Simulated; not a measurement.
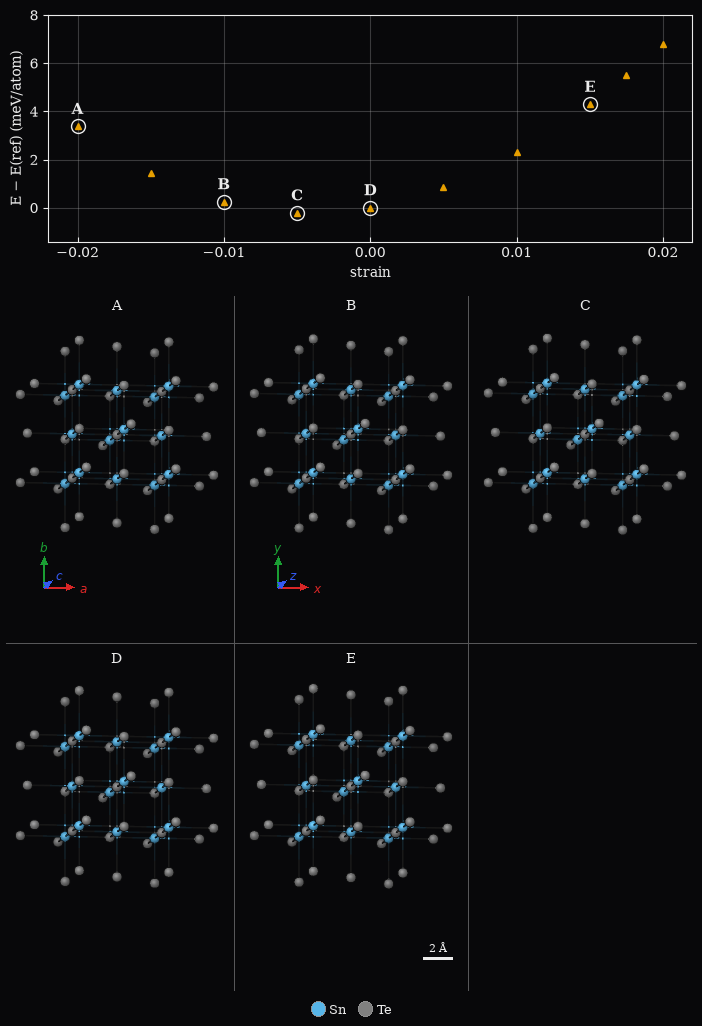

Energy scan for crystalline SnTe (Fm-3m), in which the cell is strained along y alone, with the atoms kept at their fractional coordinates. x, y and z are the Cartesian axes of the input. The lettered frames are marked on the plot. A ball-and-stick model of the conventional cell (4 times the calculation's cell), seen along the c axis, with a slight tilt. Lengths and directions refer to the drawn axes.

All numbers below come from DFT PBEsol, scalar-relativistic, plane waves, PAW. Set-up: plane-wave cutoff 420 eV; k-point mesh 10 × 10 × 10; occupations gaussian; smearing width 0.03 eV; no spin polarisation. Energies (free energies at the smearing named) are counted from the cell as listed in its source, which wasn't relaxed.

**Read off the main features of the energy profile.**

Of the computed points the lowest is at the strain −0.005, −0.21 meV/atom. The end points stand at 3.38 meV/atom (−0.02) and 6.82 meV/atom (0.02). The curvature at zero strain, (1/V) d²E/dε², is about 130 GPa; it is C₂₂ with clamped ions. The distortion takes the space group from Fm-3m to I4/mmm. At the strain −0.02 the cell of the drawing goes b 6.313 → 6.187 Å.

Run times: 10 of the runs behind this (PBEsol single point; inputs of 2 atoms) needed 4.2 to 9.9 s of wall time each (median 7.2 s), on one thread of Arm Neoverse V1. Launch command: `dft run input.yaml --threads 1 --pin off --max-ram 2560MiB --backend cpu --events-out ev --progress --plain --runs-dir out`. The hosts were shared, so the times are rough. The program was a development build.
